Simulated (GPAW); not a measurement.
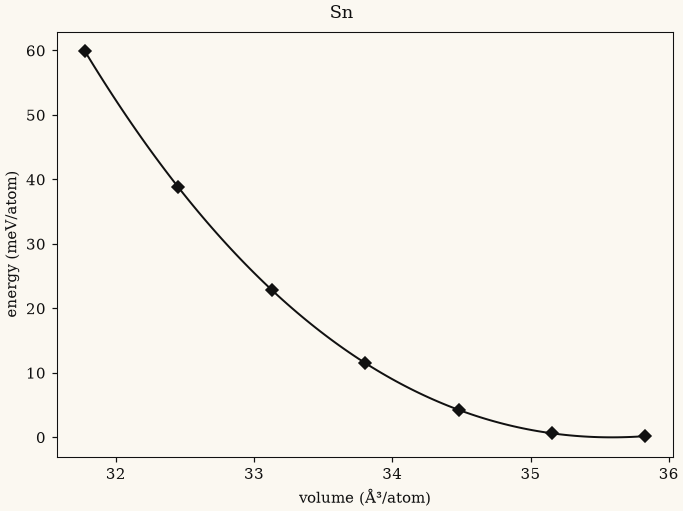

Plotted: energy against volume for Sn, space group Fd-3m (No. 227).

The given structure:
```yaml
crystal:
  lattice:
    - [0.00000, 3.23334, 3.23334]
    - [3.23334, 0.00000, 3.23334]
    - [3.23334, 3.23334, 0.00000]
  atoms:
    - { symbol: Sn, position: [0.75000, 0.75000, 0.75000] }
    - { symbol: Sn, position: [0.50000, 0.50000, 0.50000] }
```

How it was computed, with GPAW 26.7.0: PAW DFT in plane waves, on a grid or in atomic orbitals, no spin polarisation; energies at scaled volumes of the given cell, shape and fractions fixed, counted from the fit's minimum, third-order Birch-Murnaghan fit. Level: BLYP with D3(BJ).

```csv
setting,value
k mesh,6×6×6
occupations,Fermi–Dirac
smearing width,0.05 eV
potentials,PAW data sets made by gpaw setup for the functional
wave cutoff,600 eV
program settings,basis pw
```

From this curve and the settings, what does the calculation give for the pressure at the same points?

The pressure falls from 5.64 GPa at volume 31.77 Å³/atom to −0.26 GPa at 35.83 Å³/atom, and changes sign near 35.58 Å³/atom.

```
volume (Å³/atom)  pressure (GPa)
           31.77            5.64
           32.45            4.35
           33.13            3.19
           33.80            2.17
           34.48            1.26
           35.16            0.45
           35.83           -0.26
```

The BLYP+D3(BJ) equation of state behind this (2 atoms in its input) took 90 s (wall time) on one thread of Intel Xeon Platinum 8488C (Sapphire Rapids). The host was shared with other jobs, which can slow a run.
